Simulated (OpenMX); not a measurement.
# Energy of Ga2Cu along an even scaling of the cell

System: Ga2Cu (P4/mmm, 3 atoms in the cell).
Method: Kohn-Sham DFT of a periodic cell, PBE, OpenMX 2013 PBE set, no spin polarisation (OpenMX 3.8.5).

The 7 runs differ only in the geometry, by an even scaling of the cell at fixed fractional positions. The structure derives from an entry of the Crystallography Open Database.

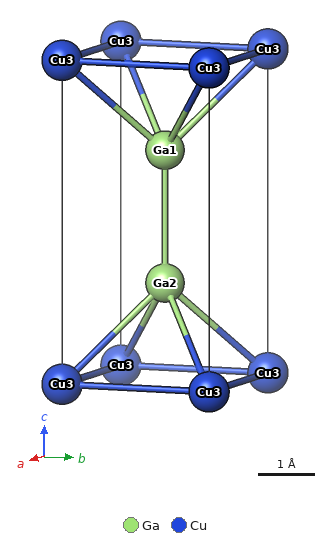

Figure 1. The structure of run 4 (ball-and-stick view of the cell of the calculation, seen slightly off an axis; atoms are numbered from 1 in the order of the input).

## Input of run 4
```
System.CurrrentDirectory             ./
System.Name                          Ga2Cu
DATA.PATH                            ./DFT_DATA13
level.of.stdout                      1
level.of.fileout                     1
Species.Number                       2
<Definition.of.Atomic.Species
  Ga  Ga7.0-s3p2d2           Ga_PBE13
  Cu  Cu6.0H-s3p2d2          Cu_PBE13H
Definition.of.Atomic.Species>

Atoms.Number                         3
Atoms.SpeciesAndCoordinates.Unit     FRAC
<Atoms.SpeciesAndCoordinates
    1  Ga    0.5000000000    0.5000000000    0.7050000000   6.500  6.500
    2  Ga    0.5000000000    0.5000000000    0.2950000000   6.500  6.500
    3  Cu    0.0000000000    0.0000000000    0.0000000000   9.500  9.500
Atoms.SpeciesAndCoordinates>

Atoms.UnitVectors.Unit               Ang
<Atoms.UnitVectors
     2.8300000000    0.0000000000    0.0000000000
     0.0000000000    2.8300000000    0.0000000000
     0.0000000000    0.0000000000    5.8390000000
Atoms.UnitVectors>

scf.XcType                           GGA-PBE
scf.SpinPolarization                 off
scf.ElectronicTemperature            580.226
scf.energycutoff                     500.0
scf.maxIter                          100
scf.EigenvalueSolver                 band
scf.Kgrid                            9 9 5
scf.Mixing.Type                      rmm-diisk
scf.Init.Mixing.Weight               0.05
scf.Min.Mixing.Weight                0.001
scf.Max.Mixing.Weight                0.3
scf.Mixing.History                   25
scf.Mixing.StartPulay                8
scf.criterion                        1.0e-8
scf.stress.tensor                    on
MD.Type                              nomd
```

Command:
```bash
openmx Ga2Cu.dat -nt 1 > Ga2Cu.std
```

Run 3 has the same physical settings and fractional positions; its lattice vectors (Å) are:
```
   2.811006    0.000000    0.000000
   0.000000    2.811006    0.000000
   0.000000    0.000000    5.799811
```

## Results, with one run withheld

| run | volume per atom (Å³) | free energy per atom, from the lowest run given (meV) |
| --- | --- | --- |
| 1 | 14.653 | 44.26 |
| 2 | 14.964 | 27.33 |
| 3 | 15.276 | ? |
| 4 | 15.588 | 6.46 |
| 5 | 15.900 | 1.51 |
| 6 | 16.212 | 0.00 |
| 7 | 16.523 | 1.32 |

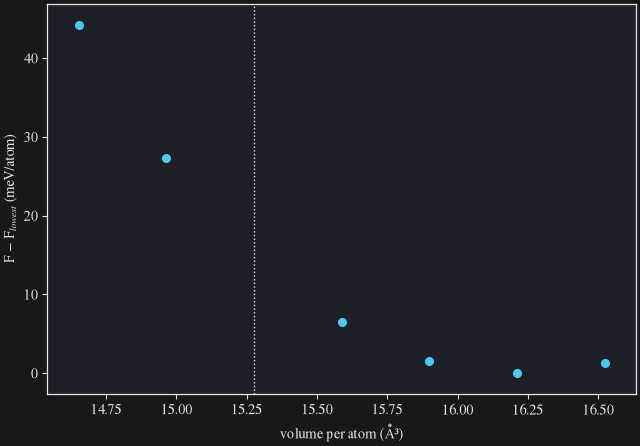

Figure 2. Free energy per atom of the runs given; the dotted line marks run 3.

What should run 3 give?

A cubic polynomial in V^(−2/3) (the Birch–Murnaghan form), fitted to the 6 runs given, misses them by at most 0.06 meV per atom. With x = V^(−2/3) − 0.16006 Å⁻², it reads F = 5.8269 + 2937.4 x + 3.7101e+05 x² + 5.1411e+05 x³ (meV per atom). At run 3 it gives 14.87 meV per atom, and the run itself gives 14.95. The fit has its minimum at 16.219 Å³ per atom, where V d²F/dV² gives 78 GPa. Cell shape and fractional positions are held, so this is the stiffness under even scaling; the relaxed bulk modulus wasn't computed.

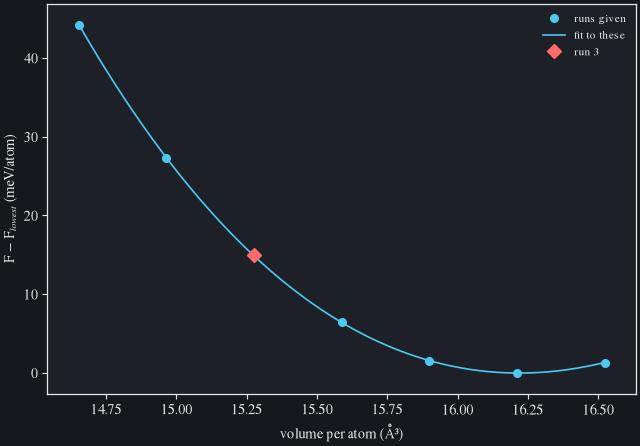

Figure 3. The fit and the withheld run.

## Some lines of the output (run 3)
```
[...]
  Cell_Volume =    309.267247639027 (Bohr^3)
        Total energy (Hartree) at MD = 1
   kloop=0
   kloop=1
   kloop=202
```

Notes: Points of doubt noted for this run: few d functions beyond semicore. With a small basis of atomic orbitals these values can differ much from converged plane-wave results.

Cost: 7 timed runs behind this (PBE single point; inputs of 3 atoms) took 2 to 2.4 min of wall time each (median 2.2 min), on one thread of Arm Neoverse V2. The hosts were shared, so the times are rough.
